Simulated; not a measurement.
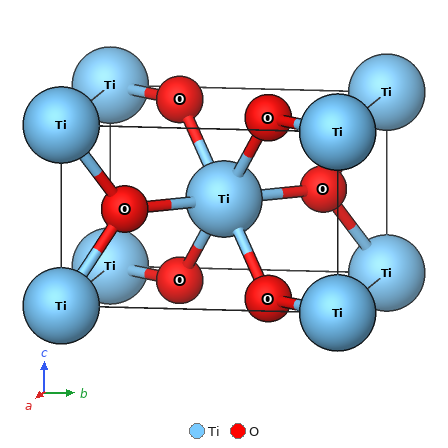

System: TiO₂, space group P4_2/mnm (No. 136). The picture shows the cell.

Structure:
```xyz
6
Lattice="4.5974 0.0000 0.0000 0.0000 4.5974 0.0000 0.0000 0.0000 2.9929" Properties=species:S:1:pos:R:3 pbc="T T T"
Ti    0.0000    0.0000    0.0000
Ti    2.2987    2.2987    1.4964
O     1.4028    1.4028    0.0000
O     0.8958    3.7015    1.4964
O     3.1945    3.1945    0.0000
O     3.7015    0.8958    1.4964
```

Displacement pattern for amplitude 1 (x, y, z for each atom, in the order of the cell):
```tsv
atom	x	y	z
Ti1	0.00	0.00	0.00
Ti2	0.00	0.00	0.00
O3	0.71	-0.71	0.00
O4	-0.71	-0.71	0.00
O5	-0.71	0.71	0.00
O6	0.71	0.71	0.00
```

Method: a normal mode of the cell frozen into a crystal at growing amplitude, by plane-wave density functional theory with PAW datasets, free energies less that of the undisturbed cell, pressure positive in compression; scalar-relativistic. Level: r2SCAN+U, no spin polarisation.

- wave cutoff: 500 eV
- k mesh: 6×6×8
- occupations: Gaussian
- smearing width: 0.05 eV
- k shift: (0, 0, 0) (mesh steps)
- start: relaxed

The points at mode amplitude −0.09, −0.03, 0.06 and 0.12 follow from computed ones by symmetry.

Describe the result: the energy change, force along the mode and pressure against mode amplitude. The mode amplitude takes the values −0.120, −0.090, −0.060, −0.030, 0.000, 0.015, 0.030, 0.045, 0.060, 0.075, 0.090, 0.105, 0.120 Å.

The energy rises on both sides of the starting structure, which is therefore the lowest of these points. The energy change is 39.0 meV/cell at mode amplitude −0.120 Å and 39.0 meV/cell at 0.120 Å; the lowest computed point is at mode amplitude 0.000 Å (0.0 meV/cell). The force along the mode falls from 0.69 eV/Å at mode amplitude −0.120 Å to −0.69 eV/Å at 0.120 Å, and changes sign near 0.000 Å. The pressure goes from −1.036 GPa at mode amplitude −0.120 Å to −1.036 GPa at 0.120 Å, not monotonically, with a high of 0.011 GPa at 0.000 Å.

```tsv
mode amplitude, largest move (Å)	energy change (meV/cell)	force along the mode (eV/Å)	pressure (GPa)
-0.120	39.0	0.69	-1.036
-0.090	21.3	0.49	-0.583
-0.060	9.2	0.31	-0.255
-0.030	2.3	0.15	-0.056
0.000	0.0	0.00	0.011
0.015	0.6	-0.08	-0.006
0.030	2.3	-0.15	-0.056
0.045	5.2	-0.23	-0.139
0.060	9.2	-0.31	-0.255
0.075	14.6	-0.40	-0.403
0.090	21.3	-0.49	-0.583
0.105	29.3	-0.59	-0.794
0.120	39.0	-0.69	-1.036
```

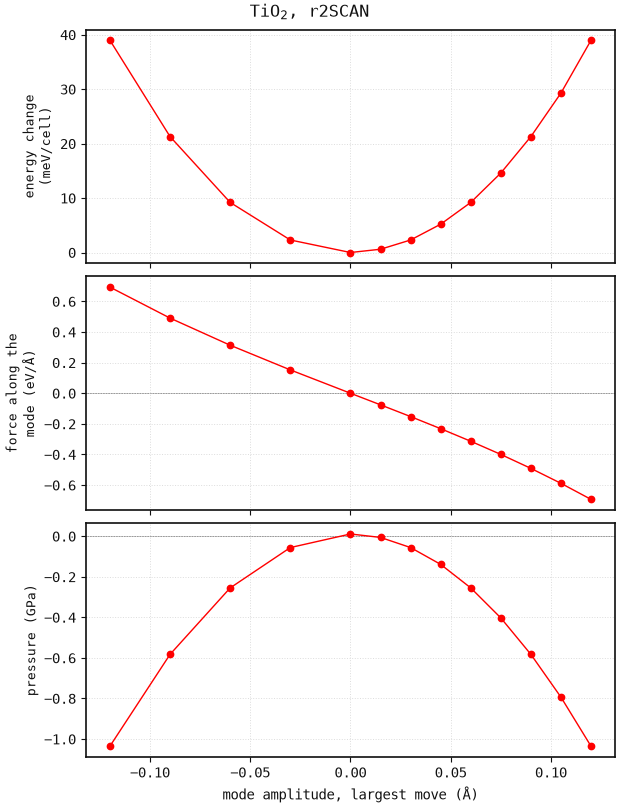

Cost: 9 of the runs behind this (r2SCAN+U single point; inputs of 6 atoms) took 8.2 to 12 s of wall time each (median 11 s), on 2 threads of AMD EPYC 7R43 (Zen 3). Launch command: `dft run input.yaml --threads 2 --pin off --max-ram 5120MiB --backend cpu --events-out ev --progress --plain --runs-dir out`. The hosts were shared, so the times are rough. The program was a development build.
